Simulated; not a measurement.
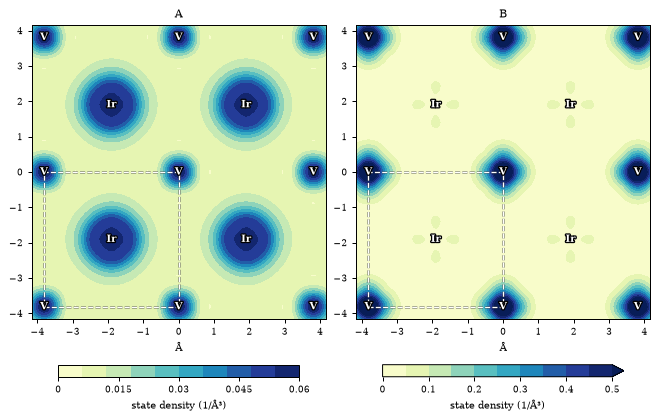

VIr3: densities of the states in two energy windows, on the (001) plane of the conventional cell.

Space group Pm-3m; the calculation finds a residual pressure of about 6 GPa at this fixed cell; spin-polarised. Spin-orbit coupling, left out here, splits and shifts the levels of such heavy elements, by tenths of an eV up to several eV.

Theory: DFT PBE, scalar-relativistic, plane waves, PAW.

In a PAW calculation such maps are meaningful between the atoms, not at the nuclei.

Match the panels to the energy ranges (zero at the Fermi level): −6.8 to −3.4 eV and 0.0 to +1.2 eV.

Panel A: −6.8 to −3.4 eV, the middle third of the occupied valence band, mainly Ir 5d (80 %).
Panel B: 0.0 to +1.2 eV, the empty states just over the Fermi level, mainly V 3d (55 %) and Ir 5d (45 %).
The characters are Löwdin shares on a minimal set of atomic orbitals.

Time and hardware: of two timed runs behind this (inputs of 4 atoms), the shorter needed 18 s of wall time and the longer 23 s, on 2 threads of Arm Neoverse V1. The hosts were shared, and the program was a development build.
